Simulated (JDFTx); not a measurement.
## A series of single points on SrCl2

System: SrCl2 (3 atoms in the cell).
Method: Kohn-Sham DFT of a periodic cell, PBEsol, PseudoDojo-SR-PBEsol-0.4.1-standard, no spin polarisation (JDFTx 1.7.0 (patched build)).

The 7 runs differ only in the geometry, by an even scaling of the cell at fixed fractional positions. The structure derives from an entry of the Crystallography Open Database.

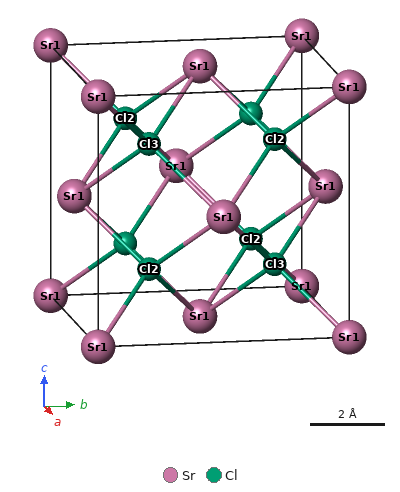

Figure 1. The structure of run 4 (ball-and-stick view of the cell 4 times as large as that of the calculation, set on its symmetry axes, seen slightly off an axis; atoms are numbered from 1 in the order of the input). An atom can appear more than once, as a periodic image.

## Input of run 4
```
lattice \
    0.0000000000     6.5920261268     6.5920261268 \
    6.5920261268     0.0000000000     6.5920261268 \
    6.5920261268     6.5920261268     0.0000000000
coords-type Lattice
ion Sr     0.0000000000     0.0000000000     0.0000000000 1
ion Cl     0.7500000000     0.7500000000     0.7500000000 1
ion Cl     0.2500000000     0.2500000000     0.2500000000 1

ion-species pseudo/Sr.upf
ion-species pseudo/Cl.upf
elec-cutoff 34 272
elec-ex-corr gga-PBEsol
kpoint-folding 7 7 7
elec-smearing Fermi 0.0018374661
elec-n-bands 18
electronic-SCF nIterations 100 energyDiffThreshold 1e-09
electronic-minimize nIterations 30 energyDiffThreshold 1e-7
forces-output-coords Cartesian

dump-name run.$VAR
dump End Ecomponents EigStats BandEigs Kpoints Forces Stress ElecDensity Dtot KEdensity
```

Command:
```bash
jdftx -c 1 -i SrCl2.in -o SrCl2.out
```

Run 6 differs from it as follows:
```diff
-    0.0000000000     6.5920261268     6.5920261268 \
-    6.5920261268     0.0000000000     6.5920261268 \
-    6.5920261268     6.5920261268     0.0000000000
+    0.0000000000     6.6787732606     6.6787732606 \
+    6.6787732606     0.0000000000     6.6787732606 \
+    6.6787732606     6.6787732606     0.0000000000
```

## Results, with one run withheld

| run | volume per atom (Å³) | free energy per atom, from the lowest run given (meV) | pressure (GPa) | gap on the mesh (eV) |
| --- | --- | --- | --- | --- |
| 1 | 26.601 | 3.04 | 1.29 | 5.41 |
| 2 | 27.167 | 0.04 | 0.41 | 5.33 |
| 3 | 27.733 | 0.00 | −0.38 | 5.25 |
| 4 | 28.299 | 2.58 | −1.08 | 5.18 |
| 5 | 28.865 | 7.51 | −1.71 | 5.10 |
| 6 | 29.431 | ? | ? | ? |
| 7 | 29.997 | 23.40 | −2.76 | 4.96 |

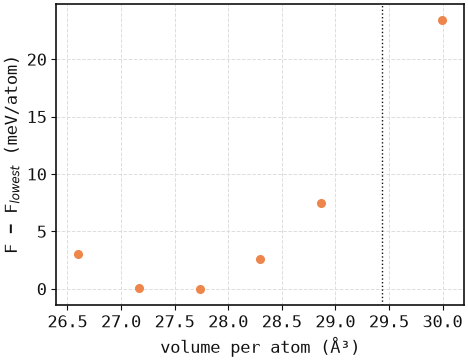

Figure 2. Free energy per atom of the runs given; the dotted line marks run 6.

Fit the runs given and predict run 6.

A cubic polynomial in V^(−2/3) (the Birch–Murnaghan form), fitted to the 6 runs given, misses them by under 0.01 meV per atom. With x = V^(−2/3) − 0.10826 Å⁻², it reads F = 1.2564 − 1956.9 x + 6.0126e+05 x² + 1.6989e+06 x³ (meV per atom). At run 6 it gives 14.52 meV per atom, and the run itself gives 14.52. The slope of the fit gives a pressure −dF/dV of −2.26 GPa there, and the run prints −2.26 GPa. The fit has its minimum at 27.456 Å³ per atom, where V d²F/dV² gives 38.2 GPa: the bulk modulus at this level, since symmetry fixes the shape and the positions. The gap on the mesh goes, without turning, from 5.41 eV in run 1 to 4.96 eV in run 7; run 6 has 5.03 eV. These are gaps of this functional on this mesh, which can miss the band edges; they aren't the measured gap.

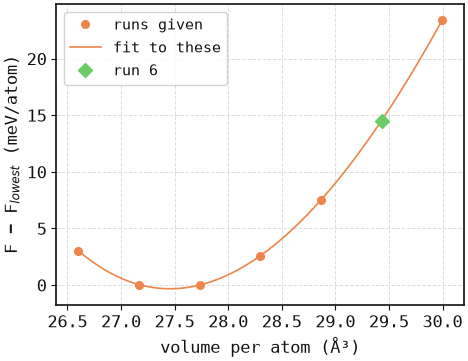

Figure 3. The fit and the withheld run.

## Some lines of the output (run 6)
```
[...]
unit cell volume = 595.827
     Etot =      -61.2940962543597792
        F =      -61.2940962543597792
	HOMO-LUMO gap: +0.184969
	Optical gap  : +0.195726 at state 0 ( [ +0.000000 +0.000000 +0.000000 ] spin 0 )
```

Timing: 7 timed runs behind this (PBEsol equation of state; inputs of 3 atoms) needed 76 s to 1.9 min of wall time each (median 1.8 min), on one thread of Intel Xeon Platinum 8375C (Ice Lake). The hosts were shared with other jobs, which can slow a run.
